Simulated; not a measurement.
## SnAs: phonon calculation (part 1 of 2)

- system: SnAs (Fm-3m, 2 atoms in the cell)
- method: DFT PBE, scalar-relativistic, plane waves, PAW, no spin polarisation

The structure derives from an entry of the Crystallography Open Database. It belongs to a series of runs on one base structure; here: electron-phonon coupling, resistivity and closed forms of Tc. Figures and captions count atoms from 1; the log counts them from 0 in places.

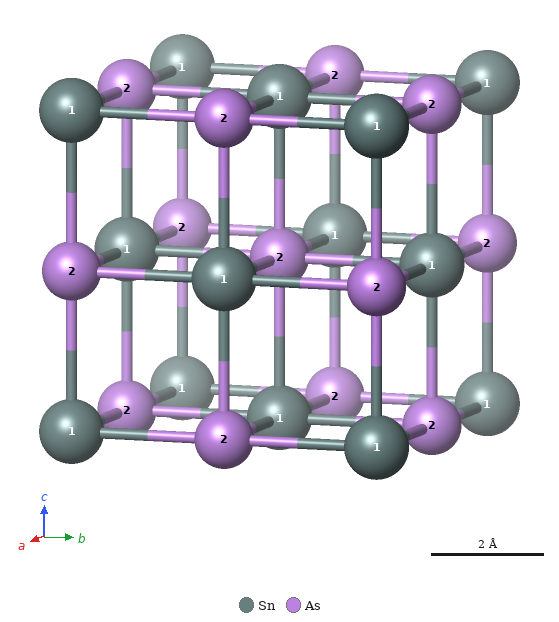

The structure (ball-and-stick view of the cell 4 times as large as that of the calculation, set on its symmetry axes, seen slightly off an axis; atoms are numbered from 1 in the order of the input).

Input:
```yaml
crystal:
  lattice:
    - [0.0, 2.9022801836, 2.9022801836]
    - [2.9022801836, 0.0, 2.9022801836]
    - [2.9022801836, 2.9022801836, 0.0]
  atoms:
    - { symbol: Sn, position: [0.0, 0.0, 0.0] }
    - { symbol: As, position: [0.5, 0.5, 0.5] }
basis:
  ecutwfc: 420
  ecutrho_ratio: 4
kpoints:
  mp_grid: { grid: [10, 10, 10] }
hamiltonian:
  xc: pbe
scf:
  occupations: { method: methfessel_paxton, width: 0.2 }
output: {}
phonons:
  supercell: [2, 2, 2]
  qpath:
    path:
      - [[0.0, 0.0, 0.0], [0.5, 0.0, 0.5], [0.625, 0.25, 0.625]]
      - [[0.375, 0.375, 0.75], [0.0, 0.0, 0.0], [0.5, 0.5, 0.5], [0.5, 0.25, 0.75], [0.5, 0.0, 0.5]]
    npoints: 6
  electrical_resistivity: { mesh: [20, 20, 20], temperatures: [50, 100, 200, 300, 500] }
  superconductivity: { mesh: [20, 20, 20], eliashberg_equations: false }
```

Launch command:
```bash
dft run input.yaml --threads 8 --pin off --max-ram 15360MiB --backend cpu --events-out ev --progress --plain --runs-dir out
```

The program's output:
```
Engine: dft, x86_64-unknown-linux-gnu
Pseudopotentials: kind: paw
Pseudopotential: Sn, paw, valence charge 14, recommended cutoff 420 eV (normal), Sn.paw
Pseudopotential: As, paw, valence charge 15, recommended cutoff 420 eV (normal), As.paw
Functional definition: PBE
  parameter kappa = 0.804
  parameter beta = 0.06672455060314922
  exchange = pbe_x(kappa = kappa, mu = beta*pi^2/3)
  correlation = pbe_c(beta = beta)
Crystal: 16 atoms, lattice volume = 391.145 Å³
Basis set: ecut = 420 eV, 7727 PW (Γ), exchange–correlation on 120×120×120 points (8 copies of the dense FFT grid, shifted against one another)
Bands: 152, of which v1, the nominal top of the filled ones, is band 116 counted from 1 (115 counted from 0)
Symmetry: 384 space group operations
k-points: 10 of 125
Non-local potential: Sn, projectors of the file, l = 0: 2, l = 1: 2, l = 2: 2, l = 3: 2
Non-local potential: As, projectors of the file, l = 0: 2, l = 1: 2, l = 2: 3, l = 3: 1
PAW form: soft (Blöchl's): semilocal exchange-correlation on the pseudo side does not see the compensation charge
PAW one-centre angular grid: Sn, 590 points (default); XC on 64 Gauss nodes
PAW one-centre angular grid: As, 590 points (default); XC on 64 Gauss nodes
Initial density: handed on by an earlier stage of this run
Initial wavefunctions: those handed on with the density
Functional: x = pbe(κ = 0.804, μ = 0.2195149727645171), c = pbe(β = 0.06672455060314922)
SCF iter   1: F=—  HF=-87043.673967 eV  |F-HF|=—  |Δ(HF+E_count)|=         —  Δρ=3.49e-8  dr2=4.04e-12  ethr=1.00e-12  ⟨swp⟩=3.0  Hψ=3780  notcnv=0  defer=34
preconditioner: auto → Kerker (q_TF=auto, 2.501 Å⁻¹)  [metal: Δε(μ)=0.061 eV  Ē_g=18.196 eV  σ=0.200 eV  W_gap=0.25  n_scr=112 (ndim 8)  ℏωp=23.1 eV  f_vac=0.000  D(μ)=6.95/eV (n_scr^D=26)]
SCF iter   2: F=-87043.673967 eV  HF=-87043.673967 eV  |F-HF|=0.00e0  |Δ(HF+E_count)|=    0.00e0  S|Δr|=    0.00e0  Δρ=2.37e-8  dr2=1.84e-12  ethr=1.00e-12  ⟨swp⟩=7.9  Hψ=4149  notcnv=0
SCF 1 converged in 2 iterations: F = -87043.673967 eV  dr2 = 1.84e-12
  greatest PAW one-centre occupation: 0.999 electrons in one spin orbital (limit 2), on the As atom at site 15 (counted from 0), in its partial waves of l = 2
phonons: the bands overlap, so this run is a metal and interpolates without the dipole-dipole term. If the crystal is really an insulator or semiconductor, its LO-TO splitting is missing
Symmetry: 8 space group operations
k-points: 18 of 125 (time reversal used)
iter 1 solved again at ethr=1.14e-9 eV; its pass at ethr=3.10e-3 eV (dr2=2.64e-6 eV) is discarded
SCF iter   1: F=—  HF=-87043.673961 eV  |F-HF|=—  |Δ(HF+E_count)|=         —  Δρ=3.39e-5  dr2=2.72e-6  ethr=1.14e-9  ⟨swp⟩=3.4  Hψ=10438  notcnv=0  defer=18
preconditioner: auto → Kerker (q_TF=auto, 2.501 Å⁻¹)  [metal: Δε(μ)=0.060 eV  Ē_g=18.196 eV  σ=0.200 eV  W_gap=0.25  n_scr=112 (ndim 8)  ℏωp=23.1 eV  f_vac=0.000  D(μ)=6.95/eV (n_scr^D=26)]
SCF iter   2: F=—  HF=-87043.673955 eV  |F-HF|=—  |Δ(HF+E_count)|=   5.57e-6  S|Δr|=    0.00e0  Δρ=1.78e-5  dr2=9.12e-7  ethr=1.14e-9  ⟨swp⟩=2.0  Hψ=3031  notcnv=0  defer=18
SCF iter   3: F=—  HF=-87043.673955 eV  |F-HF|=—  |Δ(HF+E_count)|=   6.48e-8  S|Δr|=    0.00e0  Δρ=3.79e-6  dr2=1.12e-7  ethr=3.93e-10  ⟨swp⟩=2.0  Hψ=3611  notcnv=0  defer=18
SCF iter   4: F=—  HF=-87043.673955 eV  |F-HF|=—  |Δ(HF+E_count)|=   5.09e-9  S|Δr|=    0.00e0  Δρ=1.07e-6  dr2=1.84e-8  ethr=4.83e-11  ⟨swp⟩=2.0  Hψ=4360  notcnv=0  defer=18
SCF iter   5: F=—  HF=-87043.673955 eV  |F-HF|=—  |Δ(HF+E_count)|=   1.19e-9  S|Δr|=    0.00e0  Δρ=5.17e-7  dr2=2.83e-9  ethr=7.95e-12  ⟨swp⟩=2.0  Hψ=4364  notcnv=0  defer=18
SCF iter   6: F=—  HF=-87043.673955 eV  |F-HF|=—  |Δ(HF+E_count)|=  9.02e-10  S|Δr|=    0.00e0  Δρ=3.22e-7  dr2=1.29e-9  ethr=1.22e-12  ⟨swp⟩=2.0  Hψ=4361  notcnv=0  defer=18
SCF iter   7: F=—  HF=-87043.673955 eV  |F-HF|=—  |Δ(HF+E_count)|=  1.16e-10  S|Δr|=    0.00e0  Δρ=9.24e-8  dr2=1.05e-10  ethr=1.00e-12  ⟨swp⟩=2.0  Hψ=4358  notcnv=0  defer=18
SCF iter   8: F=-87043.673955 eV  HF=-87043.673955 eV  |F-HF|=0.00e0  |Δ(HF+E_count)|=    0.00e0  S|Δr|=    0.00e0  Δρ=2.73e-8  dr2=5.68e-12  ethr=1.00e-12  ⟨swp⟩=5.0  Hψ=10853  notcnv=0
SCF 2 converged in 8 iterations: F = -87043.673955 eV  dr2 = 5.68e-12
  greatest PAW one-centre occupation: 0.999 electrons in one spin orbital (limit 2), on the As atom at site 9 (counted from 0), in its partial waves of l = 2
iter 1 solved again at ethr=1.62e-9 eV; its pass at ethr=3.10e-3 eV (dr2=3.76e-6 eV) is discarded
SCF iter   1: F=—  HF=-87043.673961 eV  |F-HF|=—  |Δ(HF+E_count)|=         —  Δρ=3.11e-5  dr2=2.92e-6  ethr=1.62e-9  ⟨swp⟩=3.0  Hψ=11760  notcnv=0  defer=18
SCF iter   2: F=—  HF=-87043.673956 eV  |F-HF|=—  |Δ(HF+E_count)|=   5.19e-6  S|Δr|=    0.00e0  Δρ=1.97e-5  dr2=1.36e-6  ethr=1.26e-9  ⟨swp⟩=1.0  Hψ=2276  notcnv=0  defer=18
SCF iter   3: F=—  HF=-87043.673956 eV  |F-HF|=—  |Δ(HF+E_count)|=   1.07e-7  S|Δr|=    0.00e0  Δρ=2.31e-6  dr2=4.90e-8  ethr=5.86e-10  ⟨swp⟩=2.0  Hψ=3229  notcnv=0  defer=18
SCF iter   4: F=—  HF=-87043.673956 eV  |F-HF|=—  |Δ(HF+E_count)|=   3.20e-9  S|Δr|=    0.00e0  Δρ=6.55e-7  dr2=3.04e-9  ethr=2.11e-11  ⟨swp⟩=2.4  Hψ=3651  notcnv=0  defer=18
SCF iter   5: F=—  HF=-87043.673956 eV  |F-HF|=—  |Δ(HF+E_count)|=  5.82e-11  S|Δr|=    0.00e0  Δρ=2.85e-7  dr2=4.85e-10  ethr=1.31e-12  ⟨swp⟩=2.0  Hψ=4373  notcnv=0  defer=18
SCF iter   6: F=—  HF=-87043.673956 eV  |F-HF|=—  |Δ(HF+E_count)|=  8.73e-11  S|Δr|=    0.00e0  Δρ=1.05e-7  dr2=9.93e-11  ethr=1.00e-12  ⟨swp⟩=2.1  Hψ=3624  notcnv=0  defer=18
SCF iter   7: F=—  HF=-87043.673956 eV  |F-HF|=—  |Δ(HF+E_count)|=  2.91e-11  S|Δr|=    0.00e0  Δρ=4.65e-8  dr2=1.79e-11  ethr=1.00e-12  ⟨swp⟩=1.4  Hψ=2392  notcnv=0  defer=18
SCF iter   8: F=-87043.673956 eV  HF=-87043.673956 eV  |F-HF|=2.91e-11  |Δ(HF+E_count)|=    0.00e0  S|Δr|=    0.00e0  Δρ=2.02e-8  dr2=3.02e-12  ethr=1.00e-12  ⟨swp⟩=5.4  Hψ=9836  notcnv=0
SCF 3 converged in 8 iterations: F = -87043.673956 eV  dr2 = 3.02e-12
  greatest PAW one-centre occupation: 0.999 electrons in one spin orbital (limit 2), on the As atom at site 1 (counted from 0), in its partial waves of l = 2
Crystal: 2 atoms, lattice volume = 48.893 Å³
Basis set: ecut = 420 eV, 941 PW (Γ), exchange–correlation on 60×60×60 points (8 copies of the dense FFT grid, shifted against one another)
Bands: 19, of which v1, the nominal top of the filled ones, is band 15 counted from 1 (14 counted from 0)
Symmetry: 48 space group operations
k-points: 47 of 1000
Initial density: superposition of atomic densities (neutral atoms: chi_scale 0, normalization atom), corrected by the library's trained network
Initial wavefunctions: pseudopotential atomic-orbital guess
SCF iter   1: F=—  HF=-10880.460185 eV  |F-HF|=—  |Δ(HF+E_count)|=         —  Δρ=9.03e-4  dr2=4.31e-4  ethr=1.77e-3  ⟨swp⟩=5.2  Hψ=4093  notcnv=0
preconditioner: auto → Kerker (q_TF=auto, 2.501 Å⁻¹)  [metal: Δε(μ)=0.057 eV  Ē_g=18.222 eV  σ=0.200 eV  W_gap=0.24  n_scr=14 (ndim 8)  ℏωp=23.1 eV  f_vac=0.001  D(μ)=0.87/eV (n_scr^D=0)]
SCF iter   2: F=—  HF=-10880.459233 eV  |F-HF|=—  |Δ(HF+E_count)|=   9.52e-4  S|Δr|=    0.00e0  Δρ=5.13e-4  dr2=1.98e-4  ethr=1.49e-6  ⟨swp⟩=2.7  Hψ=1992  notcnv=0
SCF iter   3: F=—  HF=-10880.459270 eV  |F-HF|=—  |Δ(HF+E_count)|=   3.70e-5  S|Δr|=    0.00e0  Δρ=2.46e-4  dr2=1.96e-5  ethr=6.84e-7  ⟨swp⟩=2.0  Hψ=1574  notcnv=0
SCF iter   4: F=—  HF=-10880.459244 eV  |F-HF|=—  |Δ(HF+E_count)|=   2.58e-5  S|Δr|=    0.00e0  Δρ=1.19e-4  dr2=5.35e-6  ethr=6.76e-8  ⟨swp⟩=2.0  Hψ=1509  notcnv=0
SCF iter   5: F=—  HF=-10880.459246 eV  |F-HF|=—  |Δ(HF+E_count)|=   1.29e-6  S|Δr|=    0.00e0  Δρ=4.13e-5  dr2=1.06e-6  ethr=1.85e-8  ⟨swp⟩=2.0  Hψ=1546  notcnv=0
SCF iter   6: F=—  HF=-10880.459246 eV  |F-HF|=—  |Δ(HF+E_count)|=   2.23e-7  S|Δr|=    0.00e0  Δρ=2.30e-5  dr2=2.84e-7  ethr=3.67e-9  ⟨swp⟩=2.0  Hψ=1573  notcnv=0
SCF iter   7: F=—  HF=-10880.459246 eV  |F-HF|=—  |Δ(HF+E_count)|=   1.21e-7  S|Δr|=    0.00e0  Δρ=7.87e-6  dr2=2.86e-8  ethr=9.80e-10  ⟨swp⟩=2.0  Hψ=1573  notcnv=0
SCF iter   8: F=—  HF=-10880.459246 eV  |F-HF|=—  |Δ(HF+E_count)|=   7.44e-9  S|Δr|=    0.00e0  Δρ=2.73e-6  dr2=3.33e-9  ethr=9.86e-11  ⟨swp⟩=2.0  Hψ=1317  notcnv=0
SCF iter   9: F=—  HF=-10880.459246 eV  |F-HF|=—  |Δ(HF+E_count)|=   2.59e-9  S|Δr|=    0.00e0  Δρ=4.85e-7  dr2=1.06e-10  ethr=1.15e-11  ⟨swp⟩=2.0  Hψ=1573  notcnv=0
SCF iter  10: F=-10880.459246 eV  HF=-10880.459246 eV  |F-HF|=3.64e-12  |Δ(HF+E_count)|=  9.64e-11  S|Δr|=    0.00e0  Δρ=3.05e-8  dr2=3.52e-13  ethr=1.00e-12  ⟨swp⟩=3.0  Hψ=2189  notcnv=0
SCF 4 converged in 10 iterations: F = -10880.459246 eV  dr2 = 3.52e-13
NSCF: frozen V_eff on 47 k-points
NSCF: frozen V_eff on 47 k-points
NSCF: frozen V_eff on 29 k-points
NSCF: frozen V_eff on 47 k-points
NSCF: frozen V_eff on 256 k-points
NSCF: frozen V_eff on 256 k-points
SCF converged after 2 iterations
Stability not checked: this state was not tested for a lower state beside it, because cold or Methfessel-Paxton smearing, or corrected tetrahedra, fill the levels in a way that the test cannot read (fill_not_monotonic; see scf.lower_state_search)
Free energy (F): -87043.673967 eV
Harris-Foulkes:  -87043.673967 eV  (|F-HF|=0.00e0)
Internal energy: -87043.675472 eV  (E = F + TS)
E sigma→0 (E₀):  -87043.674343 eV
Entropy (-TS):   0.001505 eV (0.094 meV/atom)
Fermi energy:    10.520522 eV
--- Per-component energies (eV) ---
  E_band       = -2518.546780
  E_kinetic    = 2310.393678
  E_local      = -20321.260148  (includes V_loc(G=0)·N_el)
  E_nonlocal   = -5624.131528
  E_hartree    = 11750.014505
  E_xc         = -3692.827870
  E_vxc        = -1400.511601  (∫ρ·V_xc dr)
  E_paw        = -47770.615219  (= ΣΔE_a)
  E_vpaw       = -983.066378  (= ΣTr[D̂ρ^β])
  E_aug_tail   = 0.000077  (compensation charges beyond the density's cutoff)
  E_ewald      = -23695.248965
  E_smearing   = 0.001505  (= −TS)
  E_closure    = 0.000000  (closes the sum)
  Σ components = -87043.673967   (vs F -87043.673967, Δ=0.00e0)
--- Forces (eV/Å), atoms counted from 1 ---
  atom   1  Sn     0.00000000    -0.00000000     0.00000000
  atom   2  As     0.00000000    -0.00000000    -0.00000000
  atom   3  Sn     0.00000000    -0.00000000     0.00000000
  atom   4  As     0.00000000     0.00000000    -0.00000000
  atom   5  Sn     0.00000000    -0.00000000     0.00000000
  atom   6  As     0.00000000    -0.00000000    -0.00000000
  atom   7  Sn     0.00000000    -0.00000000     0.00000000
  atom   8  As     0.00000000    -0.00000000     0.00000000
  atom   9  Sn     0.00000000    -0.00000000    -0.00000000
  atom  10  As     0.00000000     0.00000000     0.00000000
  atom  11  Sn     0.00000000     0.00000000    -0.00000000
  atom  12  As     0.00000000    -0.00000000     0.00000000
  atom  13  Sn     0.00000000    -0.00000000    -0.00000000
  atom  14  As     0.00000000    -0.00000000     0.00000000
  atom  15  Sn     0.00000000    -0.00000000    -0.00000000
  atom  16  As     0.00000000    -0.00000000     0.00000000
  max |Σ_I F_I| component: 8.10e-28 eV/Å
--- Band table (eV; the first three rows and the last of 10) ---
```

Timing: the PBE phonon run behind this took 2.1 min on 8 threads of Intel Xeon at 2.5 GHz (Skylake/Cascade Lake), with a peak memory of 2.8 GiB. The host was shared, and the program was a development build.
